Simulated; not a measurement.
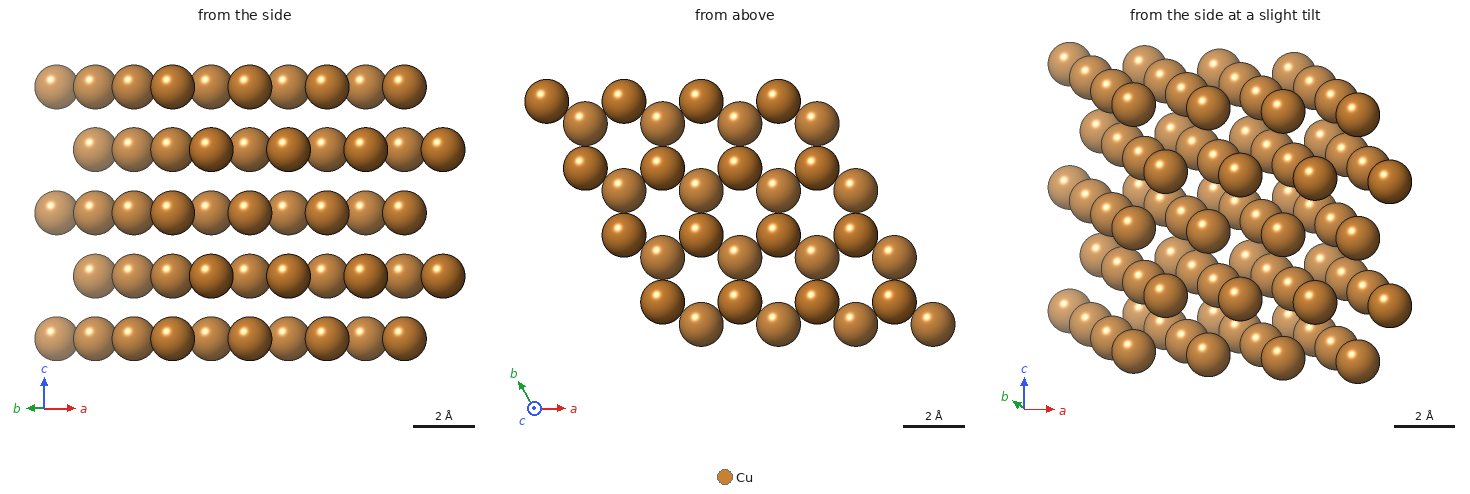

A spheres-only picture of a periodic slab, seen from the side, from above and from the side at a slight tilt. The surface normal points up in side views; the vacuum is left out. 4×4 cells are drawn in the plane, with atoms at the edges repeated.

The cell holds 5 Cu. The slab was cut from bulk Cu (P6_3/mmc).

How thick is it?

About 8 Å from the lowest to the highest atom.

How are the atomic planes stacked?

Five planes: Cu / Cu / Cu / Cu / Cu.

Index the surface.

(0 0 1).

Run with DFT PBE, scalar-relativistic, plane waves, PAW and these settings: an energy cutoff of 420 eV, a 15×15×1 grid in reciprocal space, Gaussian smearing of 0.1 eV, no spin polarisation.

What is the work function on either side?

4.81 eV on both faces.

The cell started as a structure based on an entry of the Materials Project, from which, or from its relaxed cell, a slab was cut. The atoms were relaxed in a fixed cell with DFT PBE, scalar-relativistic, plane waves, PAW.

The PBE relaxation behind this (5 atoms in its input) took 2.1 min of wall time on one thread of Intel Xeon Platinum 8259CL (Skylake/Cascade Lake), with a peak memory of 0.51 GiB. The host was shared, so the time is rough. The program was a development build.
